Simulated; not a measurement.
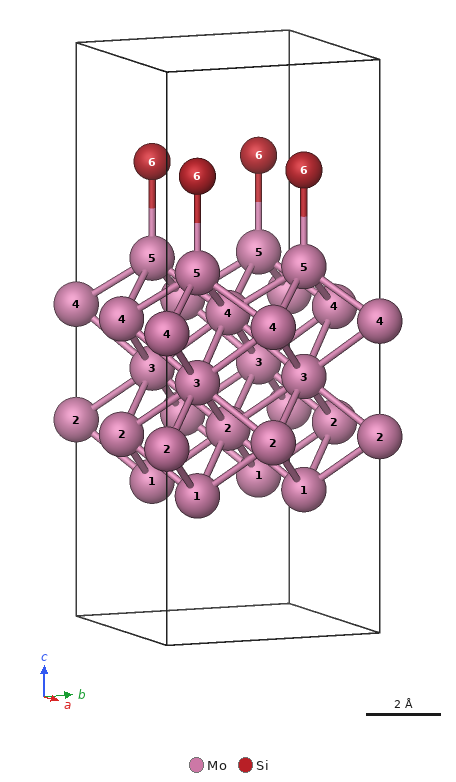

The structure as given in the input (ball-and-stick view of the 2 × 2 repeat of the cell, with the vacuum cut short, seen slightly off an axis; atoms are numbered from 1 in the order of the input). An atom can appear more than once, as a periodic image.

## Mo5Si: geometry relaxation (part 1 of 2)

The run: geometry relaxation of Mo5Si (slab, 6 atoms in the cell). Method and program: DFT PBE, scalar-relativistic, plane waves, PAW, no spin polarisation.

The structure derives from an entry of the Crystallography Open Database. The input holds or restrains some coordinates. Figures and captions count atoms from 1; the log counts them from 0 in places.

## What the program printed
```
Engine: dft, aarch64-unknown-linux-gnu
Pseudopotentials: kind: paw
Pseudopotential: Mo, paw, valence charge 14, recommended cutoff 420 eV (normal), Mo.paw
Pseudopotential: Si, paw, valence charge 4, recommended cutoff 420 eV (normal), Si.paw
Functional definition: PBE
  parameter kappa = 0.804
  parameter beta = 0.06672455060314922
  exchange = pbe_x(kappa = kappa, mu = beta*pi^2/3)
  correlation = pbe_c(beta = beta)
Crystal: 6 atoms, lattice volume = 252.915 Å³
Basis set: ecut = 420 eV, 4973 PW (Γ), exchange–correlation on 48×48×360 points (8 copies of the dense FFT grid, shifted against one another)
Bands: 45, of which v1, the nominal top of the filled ones, is band 37 counted from 1 (36 counted from 0)
Symmetry: 8 space group operations
Space group: P4mm (ITA 99), of the structure as read, at distance tolerance 6.3e-5 Å
k-points: 15 of 81
Non-local potential: Mo, projectors of the file, l = 0: 3, l = 1: 2, l = 2: 2, l = 3: 1
Non-local potential: Si, projectors of the file, l = 0: 2, l = 1: 2, l = 2: 2
PAW form: soft (Blöchl's): semilocal exchange-correlation on the pseudo side does not see the compensation charge
PAW one-centre angular grid: Mo, 590 points (default); XC on 64 Gauss nodes
PAW one-centre angular grid: Si, 110 points (default); XC on 64 Gauss nodes
Initial density: superposition of atomic densities (neutral atoms: chi_scale 0, normalization atom), corrected by the library's trained network
Initial wavefunctions: pseudopotential atomic-orbital guess
Functional: x = pbe(κ = 0.804, μ = 0.2195149727645171), c = pbe(β = 0.06672455060314922)
SCF iter   1: F=—  HF=-25411.010804 eV  |F-HF|=—  |Δ(HF+E_count)|=         —  Δρ=7.81e-3  dr2=1.93e0  ethr=1.77e-3  p=-0.044 e·Å  D=-3.17e-2 V/Å  ΔV_dip=0.80 eV  dr2_dipole=7.87e-1  V_vac-E_F(+/−)=4.87/4.07 eV  ⟨swp⟩=8.5  Hψ=3221  notcnv=0
efield: sawtooth ramp at fractional position 0.9597 (placed from the atoms, in the widest stretch of the axis that holds none; the zero of the levels goes with the place), width 0.1000; the density the first Hamiltonian is built on has a dipole p = -0.044 e·Å; the dipole correction subtracts the counter field D = -3.17e-2 V/Å, which shifts the + side's vacuum level by +0.80 eV against the − side's; the planar-averaged density in the ramp window peaks in size at 1.6e-5 e/Å³
preconditioner: auto → LDOS  [metal: Δε(μ)=0.012 eV  Ē_g=3.806 eV  σ=0.100 eV  W_gap=0.07  n_scr=52 (ndim 8)  ℏωp=13.6 eV  f_vac=0.508  D(μ)=8.01/eV (n_scr^D=62)  β→1.0]
SCF iter   2: F=—  HF=-25410.957182 eV  |F-HF|=—  |Δ(HF+E_count)|=   5.36e-2  Δρ=3.48e-3  dr2=7.06e-2  ethr=1.77e-3  p=-0.054 e·Å  D=-3.84e-2 V/Å  ΔV_dip=0.97 eV  dr2_dipole=1.09e-3  V_vac-E_F(+/−)=4.93/3.95 eV  ⟨swp⟩=1.6  Hψ=806  notcnv=0  defer=8
SCF iter   3: F=—  HF=-25410.952408 eV  |F-HF|=—  |Δ(HF+E_count)|=   4.77e-3  Δρ=1.67e-3  dr2=1.97e-2  ethr=9.53e-5  p=-0.057 e·Å  D=-4.11e-2 V/Å  ΔV_dip=1.04 eV  dr2_dipole=3.77e-3  V_vac-E_F(+/−)=4.99/3.95 eV  ⟨swp⟩=2.0  Hψ=910  notcnv=0  defer=21
SCF iter   4: F=—  HF=-25410.951397 eV  |F-HF|=—  |Δ(HF+E_count)|=   1.01e-3  Δρ=4.75e-4  dr2=4.35e-3  ethr=2.67e-5  p=-0.058 e·Å  D=-4.17e-2 V/Å  ΔV_dip=1.06 eV  dr2_dipole=1.06e-3  V_vac-E_F(+/−)=5.00/3.94 eV  ⟨swp⟩=2.2  Hψ=818  notcnv=0  defer=15
SCF iter   5: F=—  HF=-25410.951185 eV  |F-HF|=—  |Δ(HF+E_count)|=   2.12e-4  Δρ=1.11e-4  dr2=2.37e-4  ethr=5.87e-6  p=-0.059 e·Å  D=-4.20e-2 V/Å  ΔV_dip=1.06 eV  dr2_dipole=2.71e-5  V_vac-E_F(+/−)=5.01/3.94 eV  ⟨swp⟩=1.8  Hψ=812  notcnv=0  defer=13
SCF iter   6: F=-25410.951168 eV  HF=-25410.951187 eV  |F-HF|=1.90e-5  |Δ(HF+E_count)|=   1.72e-6  Δρ=4.51e-5  dr2=2.06e-5  ethr=3.04e-8  p=-0.059 e·Å  D=-4.23e-2 V/Å  ΔV_dip=1.07 eV  dr2_dipole=2.72e-6  V_vac-E_F(+/−)=5.01/3.94 eV  ⟨swp⟩=20.9  Hψ=7237  notcnv=0
SCF 1 converged in 6 iterations: F = -25410.951168 eV  dr2 = 2.06e-5
  greatest PAW one-centre occupation: 0.998 electrons in one spin orbital (limit 2), on the Mo atom at site 4 (counted from 0), in its partial waves of l = 0
relax step   1: F+E_penalty+E_count = -25410.95116771 eV  Δ(F+E_penalty+E_count) = +0.000e0 eV  max|allowed force component| = 1.718e0 eV/Å  Δτ_max = 0.0000 Å  (6 SCF iters, dr2 threshold 2.25e-5 eV, accepted)
Initial density: handed on by an earlier stage of this run
Initial wavefunctions: those handed on with the density
iter 1 solved again at ethr=1.54e-3 eV; its pass at ethr=3.10e-3 eV (dr2=1.14e0 eV) is discarded
SCF iter   1: F=—  HF=-25411.186365 eV  |F-HF|=—  |Δ(HF+E_count)|=         —  Δρ=9.33e-3  dr2=1.19e0  ethr=1.54e-3  p=-0.059 e·Å  D=-4.23e-2 V/Å  ΔV_dip=1.07 eV  dr2_dipole=2.87e-1  V_vac-E_F(+/−)=5.04/3.97 eV  ⟨swp⟩=1.3  Hψ=2347  notcnv=0  defer=20
efield: sawtooth ramp at fractional position 0.9597 (handed on by an earlier solve), width 0.1000; the density the first Hamiltonian is built on has a dipole p = -0.059 e·Å; the dipole correction subtracts the counter field D = -4.23e-2 V/Å, which shifts the + side's vacuum level by +1.07 eV against the − side's; the planar-averaged density in the ramp window peaks in size at 2.6e-6 e/Å³
preconditioner: auto → LDOS  [metal: Δε(μ)=0.004 eV  Ē_g=3.785 eV  σ=0.100 eV  W_gap=0.02  n_scr=52 (ndim 8)  ℏωp=13.6 eV  f_vac=0.512  D(μ)=8.14/eV (n_scr^D=62)  β→1.0]
SCF iter   2: F=—  HF=-25411.144787 eV  |F-HF|=—  |Δ(HF+E_count)|=   4.16e-2  Δρ=7.22e-3  dr2=3.79e-1  ethr=1.54e-3  p=-0.056 e·Å  D=-4.04e-2 V/Å  ΔV_dip=1.02 eV  dr2_dipole=7.80e-2  V_vac-E_F(+/−)=5.00/3.97 eV  ⟨swp⟩=2.3  Hψ=972  notcnv=0  defer=20
SCF iter   3: F=—  HF=-25411.117333 eV  |F-HF|=—  |Δ(HF+E_count)|=   2.75e-2  Δρ=2.58e-3  dr2=8.36e-2  ethr=5.12e-4  p=-0.064 e·Å  D=-4.55e-2 V/Å  ΔV_dip=1.15 eV  dr2_dipole=1.43e-2  V_vac-E_F(+/−)=5.12/3.97 eV  ⟨swp⟩=2.0  Hψ=1102  notcnv=0  defer=21
SCF iter   4: F=—  HF=-25411.112698 eV  |F-HF|=—  |Δ(HF+E_count)|=   4.64e-3  Δρ=7.54e-4  dr2=9.76e-3  ethr=1.13e-4  p=-0.063 e·Å  D=-4.48e-2 V/Å  ΔV_dip=1.13 eV  dr2_dipole=3.55e-3  V_vac-E_F(+/−)=5.10/3.97 eV  ⟨swp⟩=2.0  Hψ=775  notcnv=0  defer=21
SCF iter   5: F=—  HF=-25411.111948 eV  |F-HF|=—  |Δ(HF+E_count)|=   7.49e-4  Δρ=1.57e-4  dr2=9.16e-4  ethr=1.32e-5  p=-0.062 e·Å  D=-4.46e-2 V/Å  ΔV_dip=1.13 eV  dr2_dipole=4.08e-4  V_vac-E_F(+/−)=5.10/3.97 eV  ⟨swp⟩=2.0  Hψ=889  notcnv=0  defer=21
SCF iter   6: F=-25411.111910 eV  HF=-25411.111931 eV  |F-HF|=2.10e-5  |Δ(HF+E_count)|=   1.76e-5  Δρ=5.02e-5  dr2=2.11e-5  ethr=1.35e-7  p=-0.062 e·Å  D=-4.45e-2 V/Å  ΔV_dip=1.13 eV  dr2_dipole=4.90e-6  V_vac-E_F(+/−)=5.09/3.97 eV  ⟨swp⟩=22.8  Hψ=7481  notcnv=0
SCF 2 converged in 6 iterations: F = -25411.111910 eV  dr2 = 2.11e-5
relax step   2: F+E_penalty+E_count = -25411.11190983 eV  Δ(F+E_penalty+E_count) = -1.607e-1 eV  max|allowed force component| = 5.854e-1 eV/Å  Δτ_max = 0.1384 Å  (6 SCF iters, dr2 threshold 1.00e-4 eV, accepted)
iter 1 solved again at ethr=3.27e-4 eV; its pass at ethr=3.10e-3 eV (dr2=2.42e-1 eV) is discarded
SCF iter   1: F=—  HF=-25411.148087 eV  |F-HF|=—  |Δ(HF+E_count)|=         —  Δρ=6.04e-3  dr2=2.50e-1  ethr=3.27e-4  p=-0.062 e·Å  D=-4.45e-2 V/Å  ΔV_dip=1.13 eV  dr2_dipole=8.79e-3  V_vac-E_F(+/−)=5.11/3.98 eV  ⟨swp⟩=1.7  Hψ=2258  notcnv=0  defer=23
efield: sawtooth ramp at fractional position 0.9597 (handed on by an earlier solve), width 0.1000; the density the first Hamiltonian is built on has a dipole p = -0.062 e·Å; the dipole correction subtracts the counter field D = -4.45e-2 V/Å, which shifts the + side's vacuum level by +1.13 eV against the − side's; the planar-averaged density in the ramp window peaks in size at 2.0e-6 e/Å³
preconditioner: auto → LDOS  [metal: Δε(μ)=0.019 eV  Ē_g=3.817 eV  σ=0.100 eV  W_gap=0.10  n_scr=52 (ndim 8)  ℏωp=13.6 eV  f_vac=0.516  D(μ)=7.02/eV (n_scr^D=54)  β→1.0]
SCF iter   2: F=—  HF=-25411.132797 eV  |F-HF|=—  |Δ(HF+E_count)|=   1.53e-2  Δρ=3.46e-3  dr2=5.74e-2  ethr=3.27e-4  p=-0.061 e·Å  D=-4.40e-2 V/Å  ΔV_dip=1.11 eV  dr2_dipole=2.07e-6  V_vac-E_F(+/−)=5.08/3.96 eV  ⟨swp⟩=2.5  Hψ=1091  notcnv=0  defer=23
SCF iter   3: F=—  HF=-25411.125292 eV  |F-HF|=—  |Δ(HF+E_count)|=   7.51e-3  Δρ=1.33e-3  dr2=1.17e-2  ethr=7.75e-5  p=-0.062 e·Å  D=-4.45e-2 V/Å  ΔV_dip=1.13 eV  dr2_dipole=2.60e-4  V_vac-E_F(+/−)=5.09/3.96 eV  ⟨swp⟩=2.1  Hψ=1110  notcnv=0  defer=23
SCF iter   4: F=—  HF=-25411.124170 eV  |F-HF|=—  |Δ(HF+E_count)|=   1.12e-3  Δρ=2.88e-4  dr2=8.21e-4  ethr=1.58e-5  p=-0.062 e·Å  D=-4.40e-2 V/Å  ΔV_dip=1.11 eV  dr2_dipole=4.75e-5  V_vac-E_F(+/−)=5.07/3.96 eV  ⟨swp⟩=2.0  Hψ=889  notcnv=0  defer=23
SCF iter   5: F=—  HF=-25411.124070 eV  |F-HF|=—  |Δ(HF+E_count)|=   9.93e-5  Δρ=1.05e-4  dr2=1.14e-4  ethr=1.11e-6  p=-0.062 e·Å  D=-4.40e-2 V/Å  ΔV_dip=1.11 eV  dr2_dipole=2.73e-6  V_vac-E_F(+/−)=5.07/3.95 eV  ⟨swp⟩=2.0  Hψ=916  notcnv=0  defer=23
SCF iter   6: F=-25411.124068 eV  HF=-25411.124070 eV  |F-HF|=2.22e-6  |Δ(HF+E_count)|=   9.08e-8  Δρ=2.87e-5  dr2=4.29e-6  ethr=2.89e-8  p=-0.062 e·Å  D=-4.41e-2 V/Å  ΔV_dip=1.12 eV  dr2_dipole=2.44e-9  V_vac-E_F(+/−)=5.07/3.95 eV  ⟨swp⟩=20.9  Hψ=7070  notcnv=0
SCF 3 converged in 6 iterations: F = -25411.124068 eV  dr2 = 4.29e-6
relax step   3: F+E_penalty+E_count = -25411.12406792 eV  Δ(F+E_penalty+E_count) = -1.216e-2 eV  max|allowed force component| = 2.371e-1 eV/Å  Δτ_max = 0.1033 Å  (6 SCF iters, dr2 threshold 2.14e-5 eV, accepted)
SCF iter   1: F=—  HF=-25411.134651 eV  |F-HF|=—  |Δ(HF+E_count)|=         —  Δρ=2.75e-3  dr2=4.41e-2  ethr=8.65e-4  p=-0.062 e·Å  D=-4.41e-2 V/Å  ΔV_dip=1.12 eV  dr2_dipole=4.19e-4  V_vac-E_F(+/−)=5.06/3.94 eV  ⟨swp⟩=2.7  Hψ=1257  notcnv=0  defer=22
efield: sawtooth ramp at fractional position 0.9597 (handed on by an earlier solve), width 0.1000; the density the first Hamiltonian is built on has a dipole p = -0.062 e·Å; the dipole correction subtracts the counter field D = -4.41e-2 V/Å, which shifts the + side's vacuum level by +1.12 eV against the − side's; the planar-averaged density in the ramp window peaks in size at 2.5e-6 e/Å³
preconditioner: auto → LDOS  [metal: Δε(μ)=0.028 eV  Ē_g=3.798 eV  σ=0.100 eV  W_gap=0.15  n_scr=52 (ndim 8)  ℏωp=13.6 eV  f_vac=0.514  D(μ)=7.17/eV (n_scr^D=54)  β→1.0]
SCF iter   2: F=—  HF=-25411.131860 eV  |F-HF|=—  |Δ(HF+E_count)|=   2.79e-3  Δρ=1.39e-3  dr2=9.68e-3  ethr=5.96e-5  p=-0.063 e·Å  D=-4.49e-2 V/Å  ΔV_dip=1.14 eV  dr2_dipole=2.06e-6  V_vac-E_F(+/−)=5.08/3.95 eV  ⟨swp⟩=2.1  Hψ=1085  notcnv=0  defer=23
SCF iter   3: F=—  HF=-25411.130120 eV  |F-HF|=—  |Δ(HF+E_count)|=   1.74e-3  Δρ=4.57e-4  dr2=1.62e-3  ethr=1.31e-5  p=-0.062 e·Å  D=-4.42e-2 V/Å  ΔV_dip=1.12 eV  dr2_dipole=2.08e-4  V_vac-E_F(+/−)=5.07/3.95 eV  ⟨swp⟩=2.6  Hψ=1087  notcnv=0  defer=23
SCF iter   4: F=—  HF=-25411.129955 eV  |F-HF|=—  |Δ(HF+E_count)|=   1.66e-4  Δρ=1.14e-4  dr2=1.49e-4  ethr=2.18e-6  p=-0.062 e·Å  D=-4.46e-2 V/Å  ΔV_dip=1.13 eV  dr2_dipole=2.12e-5  V_vac-E_F(+/−)=5.08/3.95 eV  ⟨swp⟩=2.7  Hψ=968  notcnv=0  defer=23
SCF iter   5: F=—  HF=-25411.129946 eV  |F-HF|=—  |Δ(HF+E_count)|=   8.72e-6  Δρ=4.04e-5  dr2=1.46e-5  ethr=2.01e-7  p=-0.062 e·Å  D=-4.46e-2 V/Å  ΔV_dip=1.13 eV  dr2_dipole=1.41e-6  V_vac-E_F(+/−)=5.08/3.95 eV  ⟨swp⟩=2.2  Hψ=964  notcnv=0  defer=23
SCF iter   6: F=-25411.129945 eV  HF=-25411.129946 eV  |F-HF|=2.58e-7  |Δ(HF+E_count)|=   1.52e-7  Δρ=1.20e-5  dr2=6.39e-7  ethr=8.82e-9  p=-0.062 e·Å  D=-4.46e-2 V/Å  ΔV_dip=1.13 eV  dr2_dipole=1.71e-8  V_vac-E_F(+/−)=5.08/3.95 eV  ⟨swp⟩=20.9  Hψ=6668  notcnv=0
SCF 4 converged in 6 iterations: F = -25411.129945 eV  dr2 = 6.39e-7
relax step   4: F+E_penalty+E_count = -25411.12994545 eV  Δ(F+E_penalty+E_count) = -5.878e-3 eV  max|allowed force component| = 3.926e-2 eV/Å  Δτ_max = 0.0556 Å  (6 SCF iters, dr2 threshold 6.53e-6 eV, accepted)
SCF iter   1: F=—  HF=-25411.130032 eV  |F-HF|=—  |Δ(HF+E_count)|=         —  Δρ=2.66e-4  dr2=5.21e-4  ethr=6.03e-6  p=-0.062 e·Å  D=-4.46e-2 V/Å  ΔV_dip=1.13 eV  dr2_dipole=7.05e-5  V_vac-E_F(+/−)=5.08/3.95 eV  ⟨swp⟩=2.0  Hψ=1131  notcnv=0
efield: sawtooth ramp at fractional position 0.9597 (handed on by an earlier solve), width 0.1000; the density the first Hamiltonian is built on has a dipole p = -0.062 e·Å; the dipole correction subtracts the counter field D = -4.46e-2 V/Å, which shifts the + side's vacuum level by +1.13 eV against the − side's; the planar-averaged density in the ramp window peaks in size at 2.0e-6 e/Å³
preconditioner: auto → LDOS  [metal: Δε(μ)=0.019 eV  Ē_g=3.798 eV  σ=0.100 eV  W_gap=0.11  n_scr=52 (ndim 8)  ℏωp=13.6 eV  f_vac=0.514  D(μ)=7.20/eV (n_scr^D=54)  β→1.0]
SCF iter   2: F=—  HF=-25411.130016 eV  |F-HF|=—  |Δ(HF+E_count)|=   1.66e-5  Δρ=1.82e-4  dr2=2.09e-4  ethr=7.04e-7  p=-0.062 e·Å  D=-4.44e-2 V/Å  ΔV_dip=1.12 eV  dr2_dipole=2.14e-5  V_vac-E_F(+/−)=5.08/3.95 eV  ⟨swp⟩=2.6  Hψ=1079  notcnv=0
SCF iter   3: F=—  HF=-25411.129989 eV  |F-HF|=—  |Δ(HF+E_count)|=   2.65e-5  Δρ=4.82e-5  dr2=2.80e-5  ethr=2.83e-7  p=-0.062 e·Å  D=-4.46e-2 V/Å  ΔV_dip=1.13 eV  dr2_dipole=2.21e-6  V_vac-E_F(+/−)=5.08/3.95 eV  ⟨swp⟩=2.4  Hψ=968  notcnv=0
SCF iter   4: F=—  HF=-25411.130075 eV  |F-HF|=—  |Δ(HF+E_count)|=   8.59e-5  Δρ=1.14e-5  dr2=2.61e-6  ethr=3.79e-8  p=-0.062 e·Å  D=-4.45e-2 V/Å  ΔV_dip=1.13 eV  dr2_dipole=4.16e-7  V_vac-E_F(+/−)=5.08/3.95 eV  ⟨swp⟩=2.1  Hψ=887  notcnv=0
SCF iter   5: F=—  HF=-25411.130075 eV  |F-HF|=—  |Δ(HF+E_count)|=   7.15e-8  Δρ=4.18e-6  dr2=1.70e-7  ethr=3.53e-9  p=-0.062 e·Å  D=-4.45e-2 V/Å  ΔV_dip=1.13 eV  dr2_dipole=3.50e-8  V_vac-E_F(+/−)=5.08/3.95 eV  ⟨swp⟩=2.0  Hψ=846  notcnv=0
SCF iter   6: F=-25411.130075 eV  HF=-25411.130075 eV  |F-HF|=9.06e-10  |Δ(HF+E_count)|=   2.44e-8  Δρ=1.19e-6  dr2=8.10e-9  ethr=1.35e-10  p=-0.062 e·Å  D=-4.45e-2 V/Å  ΔV_dip=1.13 eV  dr2_dipole=4.03e-10  V_vac-E_F(+/−)=5.08/3.95 eV  ⟨swp⟩=15.5  Hψ=5359  notcnv=0
SCF 5 converged in 6 iterations: F = -25411.130075 eV  dr2 = 8.10e-9
relax step   5: F+E_penalty+E_count = -25411.13007514 eV  Δ(F+E_penalty+E_count) = -1.297e-4 eV  max|allowed force component| = 2.393e-3 eV/Å  Δτ_max = 0.0066 Å  (6 SCF iters, accepted)
```

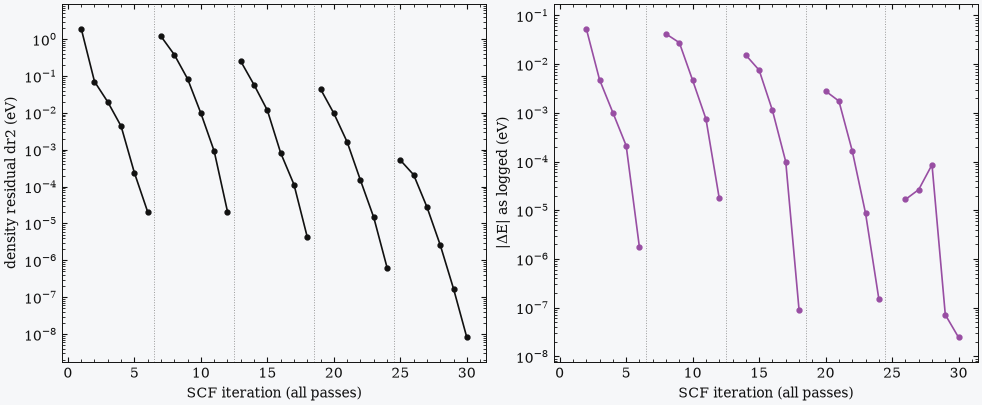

Convergence of the self-consistent field: density residual dr2 and size of the energy change against the SCF iteration. The dotted lines part the SCF passes of the relaxation: geometry steps, rejected trials and re-solves on a re-selected basis. The 5 passes take 6 iterations each, 30 in all.

The PBE relaxation behind this (6 atoms in its input) took 1.7 min on one thread of Arm Neoverse V2, with a peak memory of 0.47 GiB. The command was `dft run input.yaml --threads 1 --pin off --max-ram 2560MiB --backend cpu --events-out ev --progress --plain --runs-dir out`. The host was shared with other jobs. The program was a development build.
